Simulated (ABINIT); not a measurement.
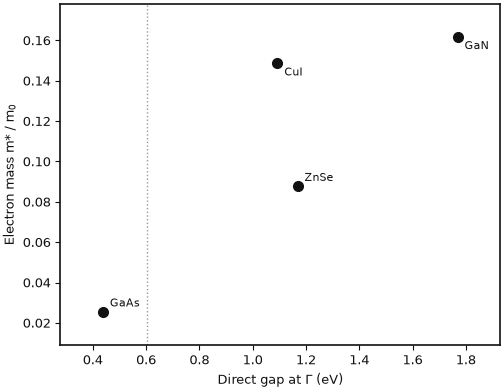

Electron mass at the conduction-band bottom at Γ (harmonic mean of the principal masses, from density-functional perturbation theory in ABINIT) against the direct gap on the same cell, functional and potentials, for zincblende compounds. No spin polarisation, no spin-orbit coupling; potentials: PseudoDojo NC SR LDA v0.4.1 standard, PseudoDojo NC SR PBE v0.4.1 standard and PseudoDojo NC SR PBEsol v0.4.1 standard.

```
compound  functional  a (Å)  gap at Γ (eV)   m*/m0
    GaAs      PBEsol  5.654          0.438  0.0254
     CuI         PBE  6.063          1.093   0.149
    ZnSe      PBEsol  5.668          1.168   0.088
     GaN         LDA  4.507          1.769   0.162
```

Question: CdTe (LDA, a = 6.410 Å) has a gap of 0.604 eV (dotted line). Estimate its electron mass.

Answer: The two-band k·p rule m0/m* = 1 + Ep/Eg turns each pair into an energy Ep: GaAs 16.8, CuI 6.3, ZnSe 12.2 and GaN 9.2 eV, with a median of 10.7 eV. Ep varies from compound to compound, so the gap fixes the mass only roughly. With the median, m*/m0 = 1/(1 + 10.7/0.604) = 0.054. The run gives 0.049 (Ep = 11.7 eV), so the estimate is 9 % high.

This Ep is only what the two-band rule gives at this level of theory; tabulated Kane energies are larger. An understated gap makes such a mass too light. Spin-orbit coupling is left out, which matters for I, Te, Se and As. The usual form of GaN is wurtzite.

Time and hardware: 10 timed runs behind this (inputs of 2 atoms) needed 16 s to 4.4 min of wall time each (median 49 s), on 1 to 4 threads or MPI ranks of various AMD EPYC, Arm Neoverse and Intel Xeon processors. Among them: LDA single point (2 runs), 16 to 20 s each on 1 to 4 threads or MPI ranks; PBE single point, 2 min on one thread. The times give a sense of scale, and aren't a controlled comparison. The hosts were shared, so the times are rough.
